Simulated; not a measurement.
Field-gradient calculation of Al26N27 (charge −1) (part 3 of 3)

The same run, continued: Al26N27 (defect cell, 53 atoms in the cell, total charge −1); DFT, PBE, plane waves, PAW, spin-polarised; cutoff 420 eV, 3×3×3 k-mesh, Fermi–Dirac smearing of 0.01 eV, collinear spins. The structure derives from an entry of the Crystallography Open Database.

**Output, continued**
```
  k-point 1 ↑: bands = ["-6.1137", "-5.3176", "-4.4398", "-4.4301", "-4.4301", "-4.1165", "-4.1165", "-3.7966", "-3.4945", "-3.4945", "-3.3215", "-3.0773", "-2.7049", "-2.7049", "-2.5804", "-2.5784", "-2.5784", "-2.1673", "-2.0990", "-2.0346", "-2.0346", "-1.9691", "-1.4545", "-1.4545", "-1.4114", "-1.3070", "-1.3070", "3.4484", "4.4996", "4.5150", "4.5150", "4.5955", "4.5955", "4.6001", "4.7195", "4.7195", "4.8120", "4.8283", "4.8283", "4.9591", "5.1221", "5.1221", "5.2296", "5.4609", "5.4609", "5.6332", "6.2630", "6.2630", "6.2941", "6.5566", "6.5566", "6.5816", "6.6065", "6.6125", "6.6125", "6.9987", "6.9987", "7.0742", "7.0742", "7.2331", "7.5784", "7.6583", "7.6583", "7.7924", "8.4338", "8.4338", "8.5474", "8.8108", "9.0625", "9.1147", "9.1698", "9.1698", "9.2330", "9.2330", "9.2682", "9.2682", "9.4610", "9.4814", "9.4887", "9.4887", "9.7117", "9.7635", "9.7635", "9.9243", "9.9868", "9.9876", "9.9876", "10.0733", "10.0733", "10.4572", "10.4945", "10.5585", "10.5674", "10.5674", "10.6043", "10.6043", "10.7637", "10.7637", "10.8645", "10.8646", "11.0741", "11.1739", "11.2190", "11.2190", "11.8480", "11.8480", "12.0682", "12.0682", "17.9445", "18.0338", "18.0338", "18.3520", "18.3520", "18.5694", "18.7283", "19.0575", "19.0575", "19.1122", "19.3358", "19.4200", "19.4473", "19.4473", "19.7844", "19.7845", "19.8159", "19.8952", "19.8952", "20.0946", "20.1665", "20.1665", "20.1947", "20.2043", "20.3312", "20.3786", "20.3786", "20.6423", "20.6423", "20.7731", "20.8315", "20.8315", "21.1038", "21.2686", "21.2686", "21.7247", "22.4027", "22.4027", "22.5232", "22.5678", "22.5678", "22.6455", "22.8136", "22.8136", "22.9196", "23.0177", "23.0629", "23.0629", "23.4375", "23.4430", "23.4431", "23.5470", "23.5470", "23.6015"]
  k-point 2 ↑: bands = ["-6.0261", "-5.0860", "-4.8723", "-4.7699", "-4.7699", "-4.2599", "-3.3791", "-3.3791", "-3.2796", "-3.2753", "-3.2685", "-3.0013", "-3.0013", "-2.6631", "-2.6631", "-2.6123", "-2.5404", "-2.4609", "-2.3623", "-2.0886", "-2.0886", "-1.8148", "-1.6164", "-1.3947", "-1.3947", "-1.2499", "-1.1331", "3.8928", "3.9167", "4.0116", "4.0116", "4.1726", "4.2075", "4.2075", "4.5141", "4.5982", "4.7937", "4.9866", "5.0096", "5.0096", "5.3664", "5.5175", "5.5175", "5.5798", "5.9572", "6.0068", "6.0068", "6.1518", "6.4460", "6.4460", "6.5472", "6.7398", "6.7822", "6.8088", "7.1143", "7.1143", "7.2068", "7.4754", "7.5170", "7.5170", "7.8132", "7.8132", "7.8398", "8.4305", "8.4305", "8.4427", "8.4973", "8.5390", "8.5644", "8.7569", "8.9753", "8.9753", "9.0112", "9.0651", "9.0651", "9.4416", "9.4520", "9.4520", "9.4978", "9.7930", "9.8292", "9.8292", "9.8648", "9.9056", "9.9056", "9.9122", "9.9869", "9.9982", "9.9982", "10.0870", "10.1237", "10.3525", "10.3558", "10.3558", "10.4172", "10.5140", "10.5140", "10.5664", "10.7660", "10.7661", "11.1614", "11.2974", "11.3186", "11.3186", "11.4254", "11.8418", "11.8419", "12.0460", "17.3190", "17.6370", "19.0958", "19.0958", "19.1905", "19.2220", "19.3792", "19.3792", "19.3885", "19.4280", "19.4991", "19.5124", "19.6630", "19.6819", "19.6819", "19.6947", "19.8933", "19.9930", "19.9930", "20.0958", "20.0958", "20.1797", "20.1910", "20.2421", "20.5750", "20.5750", "20.6121", "20.6619", "21.0680", "21.1131", "21.1806", "21.1863", "21.1863", "21.2363", "21.4147", "21.4147", "21.8979", "22.2693", "22.3764", "22.4338", "22.4338", "22.4565", "22.5024", "22.6011", "22.6011", "22.7121", "22.7202", "22.7202", "22.7845", "22.8044", "22.8543", "22.9161", "22.9161", "23.3178"]
  k-point 7 ↓: bands = ["-5.6933", "-5.4412", "-5.2629", "-4.6426", "-4.4638", "-3.6978", "-3.6966", "-3.5583", "-3.3423", "-3.3024", "-3.0069", "-2.8860", "-2.7125", "-2.6821", "-2.6036", "-2.4795", "-2.3711", "-2.3685", "-2.3683", "-2.0965", "-1.9824", "-1.5007", "-1.4413", "-1.2707", "-1.2646", "-1.0752", "-0.9041", "3.3741", "3.5031", "3.8949", "4.0333", "4.2168", "4.3643", "4.4128", "4.6263", "4.7327", "4.8724", "4.9972", "5.0242", "5.1582", "5.2220", "5.2351", "5.6958", "5.7135", "5.7245", "5.7798", "5.8321", "6.2827", "6.3795", "6.5406", "6.5572", "7.2679", "7.3205", "7.5507", "7.6793", "7.7615", "7.8287", "7.9593", "8.0446", "8.0485", "8.1346", "8.1813", "8.3192", "8.3751", "8.4133", "8.4681", "8.5182", "8.5374", "8.6003", "8.6926", "8.7610", "8.8022", "8.9264", "8.9468", "9.0783", "9.0902", "9.1132", "9.2378", "9.3120", "9.3558", "9.6361", "9.6627", "9.7054", "9.7767", "9.7947", "9.7974", "9.9661", "10.1505", "10.1641", "10.1760", "10.2320", "10.3091", "10.3925", "10.4479", "10.4574", "10.5057", "10.7104", "10.7685", "10.8003", "11.0524", "11.1335", "11.1758", "11.4090", "11.4191", "11.6618", "12.0384", "12.0950", "12.4142", "17.5521", "18.5320", "18.8051", "18.8252", "18.8758", "18.9199", "19.1949", "19.4373", "19.5662", "19.6749", "19.7430", "19.7861", "19.7973", "20.0236", "20.2961", "20.3918", "20.4531", "20.5790", "20.6424", "20.6715", "20.6816", "20.6975", "20.7907", "20.8606", "20.9525", "20.9831", "21.0564", "21.1447", "21.1933", "21.4341", "21.4646", "21.4749", "21.4888", "21.5866", "21.5875", "21.6551", "21.6741", "21.7531", "21.7805", "21.8319", "21.8796", "21.9316", "21.9959", "22.1286", "22.3542", "22.3750", "22.4098", "22.4505", "22.5348", "22.5373", "22.6677", "22.7301", "22.9336", "23.0292"]
--- Löwdin populations: 53 sites ---
  site symbol       q [e]    m [muB]
     0     Al      1.8924    -0.0078
     1     Al      1.8924    -0.0078
     2     Al      1.8924    -0.0078
     3     Al      1.8912    -0.0028
     4     Al      1.8924    -0.0078
     5     Al      1.8924    -0.0078
     6     Al      1.8924    -0.0078
     7     Al      1.8912    -0.0028
     8     Al      1.8924    -0.0078
     9     Al      1.8912    -0.0028
    10     Al      1.8924    -0.0078
    11     Al      1.8912    -0.0028
    12     Al      1.8912    -0.0028
    13     Al      1.9090     0.0019
    14     Al      1.8924    -0.0078
    15     Al      1.9090     0.0019
    16     Al      1.9090     0.0019
    17     Al      1.8924    -0.0078
    18     Al      1.8924    -0.0078
    19     Al      1.8912    -0.0028
    20     Al      1.8924    -0.0078
    21     Al      1.9090     0.0019
    22     Al      1.9090     0.0019
    23     Al      1.8912    -0.0028
    24     Al      1.9090     0.0019
    25     Al      1.8912    -0.0028
    26      N      6.0477     0.0177
    27      N      6.0477     0.0177
    28      N      5.9296     0.2521
    29      N      6.0477     0.0177
    30      N      6.0415     0.0365
    31      N      6.0415     0.0365
    32      N      5.9296     0.2521
    33      N      6.0415     0.0365
    34      N      5.9296     0.2521
    35      N      6.0477     0.0177
    36      N      6.0415     0.0365
    37      N      6.0415     0.0365
    38      N      6.0415     0.0365
    39      N      6.0540    -0.0004
    40      N      6.0415     0.0365
    41      N      6.0415     0.0365
    42      N      6.0415     0.0365
    43      N      6.0477     0.0177
    44      N      5.9296     0.2521
    45      N      6.0415     0.0365
    46      N      5.9296     0.2520
    47      N      6.0415     0.0365
    48      N      6.0415     0.0365
    49      N      6.0477     0.0177
    50      N      5.9296     0.2520
    51      N      6.0477     0.0177
    52      N      6.0477     0.0177
  spilling = 0.010260 (of n_electrons = 214.000000)
```

**File populations.tsv**
```
# site	symbol	l	j	q_up	q_dn
# orbitals = lowdin
# n_electrons = 214.000000
# spilling = 0.010260
0	Al	0_3S	-	0.230043	0.231963
0	Al	1_3P	-	0.712236	0.718147
1	Al	0_3S	-	0.230043	0.231963
1	Al	1_3P	-	0.712236	0.718147
2	Al	0_3S	-	0.230043	0.231963
2	Al	1_3P	-	0.712236	0.718147
3	Al	0_3S	-	0.229373	0.230327
3	Al	1_3P	-	0.714851	0.716694
4	Al	0_3S	-	0.230043	0.231963
4	Al	1_3P	-	0.712235	0.718147
5	Al	0_3S	-	0.230043	0.231963
5	Al	1_3P	-	0.712236	0.718147
6	Al	0_3S	-	0.230043	0.231963
6	Al	1_3P	-	0.712235	0.718147
7	Al	0_3S	-	0.229373	0.230327
7	Al	1_3P	-	0.714851	0.716694
8	Al	0_3S	-	0.230043	0.231963
8	Al	1_3P	-	0.712236	0.718147
9	Al	0_3S	-	0.229373	0.230327
9	Al	1_3P	-	0.714851	0.716695
10	Al	0_3S	-	0.230043	0.231963
10	Al	1_3P	-	0.712236	0.718147
11	Al	0_3S	-	0.229373	0.230327
11	Al	1_3P	-	0.714851	0.716695
12	Al	0_3S	-	0.229373	0.230327
12	Al	1_3P	-	0.714851	0.716694
13	Al	0_3S	-	0.232853	0.234391
13	Al	1_3P	-	0.722636	0.719156
14	Al	0_3S	-	0.230043	0.231963
14	Al	1_3P	-	0.712236	0.718147
15	Al	0_3S	-	0.232853	0.234391
15	Al	1_3P	-	0.722636	0.719156
16	Al	0_3S	-	0.232853	0.234391
16	Al	1_3P	-	0.722636	0.719156
17	Al	0_3S	-	0.230043	0.231963
17	Al	1_3P	-	0.712236	0.718147
18	Al	0_3S	-	0.230043	0.231963
18	Al	1_3P	-	0.712236	0.718147
19	Al	0_3S	-	0.229373	0.230327
19	Al	1_3P	-	0.714851	0.716695
20	Al	0_3S	-	0.230043	0.231963
20	Al	1_3P	-	0.712236	0.718147
21	Al	0_3S	-	0.232853	0.234391
21	Al	1_3P	-	0.722636	0.719156
22	Al	0_3S	-	0.232853	0.234391
22	Al	1_3P	-	0.722636	0.719156
23	Al	0_3S	-	0.229373	0.230327
23	Al	1_3P	-	0.714851	0.716695
24	Al	0_3S	-	0.232853	0.234391
24	Al	1_3P	-	0.722636	0.719156
25	Al	0_3S	-	0.229373	0.230327
25	Al	1_3P	-	0.714851	0.716694
26	N	0_2S	-	0.691863	0.692086
26	N	1_2P	-	2.340795	2.322918
27	N	0_2S	-	0.691863	0.692086
27	N	1_2P	-	2.340795	2.322918
28	N	0_2S	-	0.715562	0.706962
28	N	1_2P	-	2.375281	2.131828
29	N	0_2S	-	0.691863	0.692086
29	N	1_2P	-	2.340795	2.322918
30	N	0_2S	-	0.693029	0.692492
30	N	1_2P	-	2.345991	2.310018
31	N	0_2S	-	0.693029	0.692492
31	N	1_2P	-	2.345990	2.310016
32	N	0_2S	-	0.715562	0.706962
32	N	1_2P	-	2.375281	2.131828
33	N	0_2S	-	0.693029	0.692492
33	N	1_2P	-	2.345990	2.310016
34	N	0_2S	-	0.715561	0.706962
34	N	1_2P	-	2.375280	2.131823
35	N	0_2S	-	0.691863	0.692086
35	N	1_2P	-	2.340795	2.322918
36	N	0_2S	-	0.693029	0.692492
36	N	1_2P	-	2.345990	2.310016
37	N	0_2S	-	0.693029	0.692492
37	N	1_2P	-	2.345989	2.310015
38	N	0_2S	-	0.693029	0.692492
38	N	1_2P	-	2.345990	2.310016
39	N	0_2S	-	0.690629	0.691044
39	N	1_2P	-	2.336175	2.336176
40	N	0_2S	-	0.693029	0.692492
40	N	1_2P	-	2.345990	2.310016
41	N	0_2S	-	0.693029	0.692492
41	N	1_2P	-	2.345989	2.310015
42	N	0_2S	-	0.693029	0.692492
42	N	1_2P	-	2.345990	2.310016
43	N	0_2S	-	0.691863	0.692086
43	N	1_2P	-	2.340795	2.322918
44	N	0_2S	-	0.715561	0.706962
44	N	1_2P	-	2.375280	2.131823
45	N	0_2S	-	0.693029	0.692492
45	N	1_2P	-	2.345990	2.310016
46	N	0_2S	-	0.715561	0.706962
46	N	1_2P	-	2.375281	2.131832
47	N	0_2S	-	0.693029	0.692492
47	N	1_2P	-	2.345990	2.310016
48	N	0_2S	-	0.693030	0.692492
48	N	1_2P	-	2.345992	2.310018
49	N	0_2S	-	0.691863	0.692086
49	N	1_2P	-	2.340795	2.322918
50	N	0_2S	-	0.715561	0.706962
50	N	1_2P	-	2.375281	2.131832
51	N	0_2S	-	0.691863	0.692086
51	N	1_2P	-	2.340795	2.322918
52	N	0_2S	-	0.691863	0.692086
52	N	1_2P	-	2.340795	2.322918
```

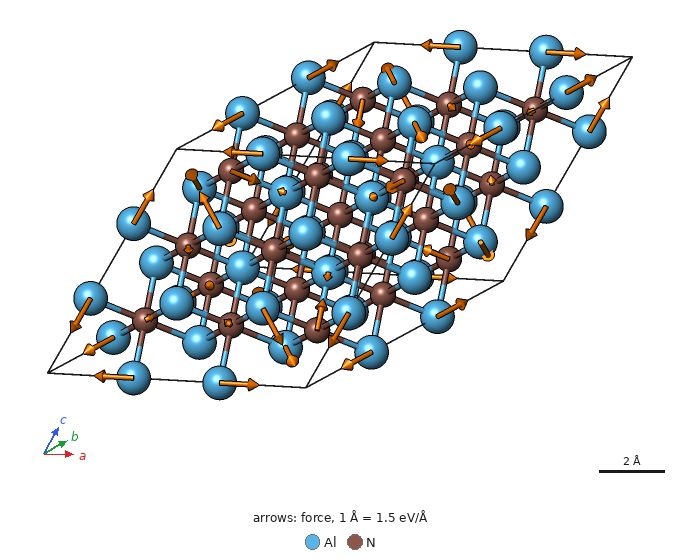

Fig. 1: Forces on the atoms as orange arrows (ball-and-stick view of the cell of the calculation, seen at an oblique angle); the smallest are left out. The largest act on Al1, Al2, Al3, Al5, Al6, Al7 and 6 more (1.99 eV/Å); N29, N33, N35, N45, N47, N51 (1.66 eV/Å). Atoms are counted from 1 in the order of the input and aren't labelled in the picture. The geometry is not a stationary point of this energy.

This output came from the following input.

**The input**
```yaml
crystal:
  lattice:
    - [0.0, 5.907, 5.907]
    - [5.907, 0.0, 5.907]
    - [5.907, 5.907, 0.0]
  atoms:
    - { symbol: Al, position: [0.0, 0.0, 0.3333333333] }
    - { symbol: Al, position: [0.0, 0.0, 0.6666666667] }
    - { symbol: Al, position: [0.0, 0.3333333333, 0.0] }
    - { symbol: Al, position: [0.0, 0.3333333333, 0.3333333333] }
    - { symbol: Al, position: [0.0, 0.3333333333, 0.6666666667] }
    - { symbol: Al, position: [0.0, 0.6666666667, 0.0] }
    - { symbol: Al, position: [0.0, 0.6666666667, 0.3333333333] }
    - { symbol: Al, position: [0.0, 0.6666666667, 0.6666666667] }
    - { symbol: Al, position: [0.3333333333, 0.0, 0.0] }
    - { symbol: Al, position: [0.3333333333, 0.0, 0.3333333333] }
    - { symbol: Al, position: [0.3333333333, 0.0, 0.6666666667] }
    - { symbol: Al, position: [0.3333333333, 0.3333333333, 0.0] }
    - { symbol: Al, position: [0.3333333333, 0.3333333333, 0.3333333333] }
    - { symbol: Al, position: [0.3333333333, 0.3333333333, 0.6666666667] }
    - { symbol: Al, position: [0.3333333333, 0.6666666667, 0.0] }
    - { symbol: Al, position: [0.3333333333, 0.6666666667, 0.3333333333] }
    - { symbol: Al, position: [0.3333333333, 0.6666666667, 0.6666666667] }
    - { symbol: Al, position: [0.6666666667, 0.0, 0.0] }
    - { symbol: Al, position: [0.6666666667, 0.0, 0.3333333333] }
    - { symbol: Al, position: [0.6666666667, 0.0, 0.6666666667] }
    - { symbol: Al, position: [0.6666666667, 0.3333333333, 0.0] }
    - { symbol: Al, position: [0.6666666667, 0.3333333333, 0.3333333333] }
    - { symbol: Al, position: [0.6666666667, 0.3333333333, 0.6666666667] }
    - { symbol: Al, position: [0.6666666667, 0.6666666667, 0.0] }
    - { symbol: Al, position: [0.6666666667, 0.6666666667, 0.3333333333] }
    - { symbol: Al, position: [0.6666666667, 0.6666666667, 0.6666666667] }
    - { symbol: "N", position: [0.1666666667, 0.1666666667, 0.1666666667] }
    - { symbol: "N", position: [0.1666666667, 0.1666666667, 0.5] }
    - { symbol: "N", position: [0.1666666667, 0.1666666667, 0.8333333333], spin: 0.5 }
    - { symbol: "N", position: [0.1666666667, 0.5, 0.1666666667] }
    - { symbol: "N", position: [0.1666666667, 0.5, 0.5] }
    - { symbol: "N", position: [0.1666666667, 0.5, 0.8333333333] }
    - { symbol: "N", position: [0.1666666667, 0.8333333333, 0.1666666667], spin: 0.5 }
    - { symbol: "N", position: [0.1666666667, 0.8333333333, 0.5] }
    - { symbol: "N", position: [0.1666666667, 0.8333333333, 0.8333333333], spin: 0.5 }
    - { symbol: "N", position: [0.5, 0.1666666667, 0.1666666667] }
    - { symbol: "N", position: [0.5, 0.1666666667, 0.5] }
    - { symbol: "N", position: [0.5, 0.1666666667, 0.8333333333] }
    - { symbol: "N", position: [0.5, 0.5, 0.1666666667] }
    - { symbol: "N", position: [0.5, 0.5, 0.5] }
    - { symbol: "N", position: [0.5, 0.5, 0.8333333333] }
    - { symbol: "N", position: [0.5, 0.8333333333, 0.1666666667] }
    - { symbol: "N", position: [0.5, 0.8333333333, 0.5] }
    - { symbol: "N", position: [0.5, 0.8333333333, 0.8333333333] }
    - { symbol: "N", position: [0.8333333333, 0.1666666667, 0.1666666667], spin: 0.5 }
    - { symbol: "N", position: [0.8333333333, 0.1666666667, 0.5] }
    - { symbol: "N", position: [0.8333333333, 0.1666666667, 0.8333333333], spin: -0.5 }
    - { symbol: "N", position: [0.8333333333, 0.5, 0.1666666667] }
    - { symbol: "N", position: [0.8333333333, 0.5, 0.5] }
    - { symbol: "N", position: [0.8333333333, 0.5, 0.8333333333] }
    - { symbol: "N", position: [0.8333333333, 0.8333333333, 0.1666666667], spin: -0.5 }
    - { symbol: "N", position: [0.8333333333, 0.8333333333, 0.5] }
    - { symbol: "N", position: [0.8333333333, 0.8333333333, 0.8333333333] }
magnetization:
  spin_polarized: true
total_charge: -1
kpoints:
  mp_grid: { grid: [3, 3, 3] }
scf:
  occupations: { method: fermi_dirac, width: 0.01 }
hamiltonian:
  xc: pbe
  pseudopotentials: { kind: paw }
output:
  forces: true
  stress: true
  populations: true
  efg:
    quadrupole_moments_barn: { Al: 0.1466, "N": 0.02044 }
    contact_densities: true
```

Run as:
```bash
dft run input.yaml --threads 1 --pin off --max-ram 3072MiB --backend cpu --events-out ev --progress --plain --runs-dir out
```

**Key numbers**

- outcome: converged
- electrons treated: 214
- free energy: −24384.3702 eV
- Fermi energy: 12.247 eV
- net moment of the cell: 2.00 μB
- integrated absolute moment: 2.11 μB
- pressure: 25.28 GPa
- field gradient V_zz (10²¹ V/m²): Al 0.45, Al 0.45, Al 0.45, Al −0.0173, Al 0.45, Al 0.45, Al 0.45, Al −0.0173 (the first 8 of 53 sites)
- largest force (length of the vector): 1.986 eV/Å
- hardware: 1 thread of Intel Xeon @ 2.90GHz (Ice Lake), 64 GiB of memory available, shared host
- wall time: 6.2 min
- peak memory: 1.4 GiB

**Remarks**

Settings noted for this run: magnetization = {"spin_polarized": true}.
